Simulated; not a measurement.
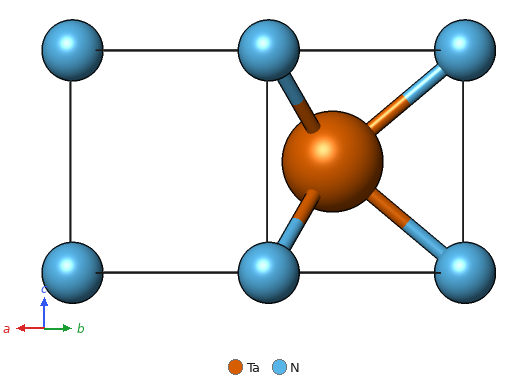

The image is a ball-and-stick drawing of a crystal, viewed along [110]. The frame is the unit cell; atoms at its boundary are shown with their periodic copies.

Unit-cell dimensions: a = 2.94 Å, b = 2.94 Å, c = 2.88 Å, α = 90.00°, β = 90.00°, γ = 120.00°.

The composition is TaN.

In how many dimensions do the bonds extend?

The bonds build a three-dimensional framework.

Which symmetric structure lies closest to this one?

Strictly the space group is Pm (No. 6, within 0.01 Å). It is a distorted form of a primitive hexagonal structure, space group P-6m2 (No. 187) within 0.25 Å: tungsten carbide (WC) type.

It derives from a structure as deposited in the Crystallography Open Database. The cell was then strained or its atoms displaced on purpose. An electronic-structure calculation with the program was run on it.

At this level of theory the cell isn't at rest (compressed, at 6 GPa and force components up to 0.8 eV/Å), so its distances can differ from those at equilibrium, the more so the softer the solid.

The run behind this (2 atoms in its input) took 3.6 min of wall time on one thread (processor not recorded). The program was a development build.
